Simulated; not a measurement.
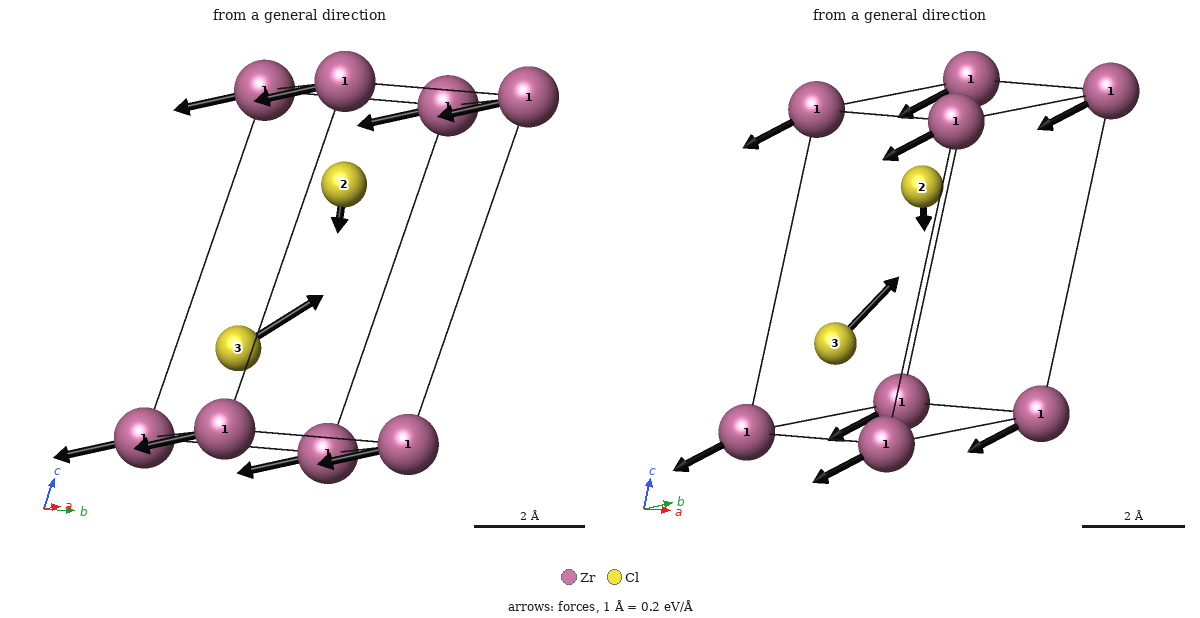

Spheres-only drawing of the structure, looking from two general directions. The frame is the cell (the run's own, in a reduced setting); atoms at its boundary are shown with their periodic copies. The arrows are the computed forces on the atoms.

System: ZrCl₂. The numbers come from an electronic-structure code, DFT PBE, scalar-relativistic, plane waves, PAW, using a kinetic-energy cutoff of 420 eV, k-points about 0.24 Å⁻¹ apart, Gaussian smearing of 0.02 eV, no spin polarisation.

Q: Has this structure been optimised to equilibrium?

A: No. The atoms still feel forces of up to about 0.29 eV/Å, far above a usual threshold of 0.01 to 0.03 eV/Å.

Q: Which atom is pushed hardest?

A: Cl3, about 0.29 eV/Å.

Q: Give the mean magnitude of the force by element.

A: Mean magnitudes: about Zr 0.24 eV/Å, Cl 0.2 eV/Å.

The initial geometry was a structure as deposited in the Crystallography Open Database. The cell was then strained or its atoms displaced on purpose. It went into a calculation with the program.

Run time: the PBE single point behind this (3 atoms in its input) took 25 s (wall time) on one thread (processor not recorded). The program was a development build.
